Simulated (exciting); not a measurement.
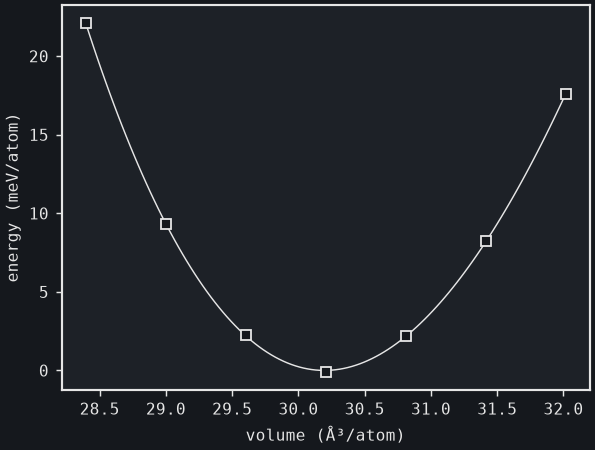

Plotted: energy against volume for Sb, space group R-3m (No. 166).

Cell as given: a = 4.507 Å, b = 4.507 Å, c = 4.507 Å, α = 57.11°, β = 57.11°, γ = 57.11°; 2 atoms.

Method: all-electron LAPW DFT, no spin polarisation; energies at scaled volumes of the given cell, shape and fractions fixed, counted from the fit's minimum, third-order Birch-Murnaghan fit (exciting sodium). Level: PBEsol.

```json
{"setting": "k mesh", "value": "8×8×8"}
{"setting": "occupations", "value": "Fermi–Dirac"}
{"setting": "smearing width", "value": "0.05 eV"}
{"setting": "potentials", "value": "all electron LAPW+lo, shipped species files"}
{"setting": "program settings", "value": "rgkmax 9"}
```

The numbers behind the figure:

```csv
volume (Å³/atom),energy (meV/atom)
28.39,22.11
29.00,9.34
29.60,2.28
30.21,-0.11
30.81,2.21
31.41,8.22
32.02,17.61
```

Note: the atomic fractions, and in a volume scan the shape, are frozen while scaling, which makes layered, chain and framework solids too stiff.

Time and hardware: 7 of the runs behind this (PBEsol equation of state; inputs of 2 atoms) took 3.1 to 3.8 min of wall time each (median 3.6 min), on one thread of Arm Neoverse V1. Launch command: `OMP_NUM_THREADS=1 exciting_smp`. The hosts were shared with other jobs, which can slow a run.
